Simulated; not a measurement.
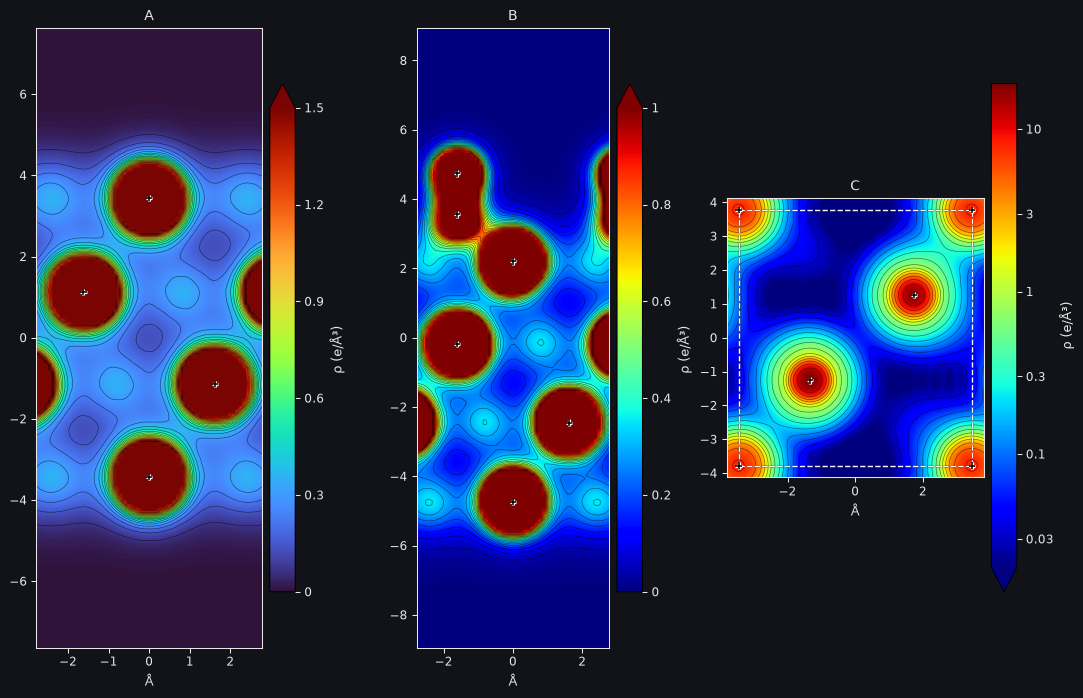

The valence charge density (pseudo) of 3 systems, each on a plane through atoms (crosses mark nuclei in the plane).

Theory: DFT PBE, scalar-relativistic, plane waves, PAW.

System 1: Pt (slab), the (010) plane of the calculation cell, a cut from vacuum to vacuum. 

System 2: Pt₁₂CO (slab), the (010) plane of the calculation cell, a cut from vacuum to vacuum. 

```xyz
14
Lattice="4.8624 0.0000 0.0000 -2.4312 4.2109 0.0000 0.0000 0.0000 27.0264" Properties=species:S:1:pos:R:3 pbc="T T T"
Pt   -0.8104    1.4036    8.5001
Pt    1.6208    0.0000    8.5001
Pt    1.6208    2.8073    8.5001
Pt    0.8104    1.4036   10.7922
Pt    3.2416    0.0000   10.7922
Pt   -1.6208    2.8073   10.7922
Pt    2.4312    1.4036   13.0981
Pt    0.0000    0.0000   13.0981
Pt    0.0000    2.8073   13.0581
Pt   -0.8071    1.4093   15.4456
Pt   -0.8072    4.2053   15.4456
Pt    1.6143    2.8073   15.4456
C     0.0000    2.8073   16.8018
O     0.0000    2.8073   17.9858
```

System 3: BiTeI, the (110) plane of the conventional cell. Space group P3m1; a cell that goes back to a database of computed crystals (as listed there, or changed since), not necessarily the ambient phase.

```yaml
crystal:
  lattice:
    - [4.36046, 0.00000, 0.00000]
    - [-2.18023, 3.77627, 0.00000]
    - [0.00000, 0.00000, 6.88768]
  atoms:
    - { symbol: Bi, position: [0.00000, 0.00000, 0.92091] }
    - { symbol: Te, position: [0.66667, 0.33333, 0.67202] }
    - { symbol: I, position: [0.33333, 0.66667, 0.22637] }
```

**Which map belongs to which system?**

Panel A is system 1, Pt: the plane holds Pt. Pt–Pt (2.81 Å): ρ at the midpoint is about 0.35 e/Å³. Panel B is system 2, Pt₁₂CO: the plane holds Pt, C and O. C–O (1.18 Å): ρ is about 3.6 e/Å³ halfway. Panel C is system 3, BiTeI: the plane holds Bi, Te and I. Bi–Te (3.05 Å): the density is about 0.3 e/Å³ at the midpoint.

Wall time of the runs: PBE cell relaxation (3 atoms), 98 s on 4 threads of Intel Xeon at 2.5 GHz (Skylake/Cascade Lake); PBE relaxation (2 runs, 12 to 14 atoms), 1.8 to 2.9 min each on 4 threads of AMD EPYC (Zen 3). Launch command: `dft run input.yaml --threads 4 --pin off --max-ram 10240MiB --backend cpu --events-out ev --progress --plain --runs-dir out`. The times give a sense of scale, and aren't a controlled comparison. The hosts were shared with other jobs. The program was a development build.
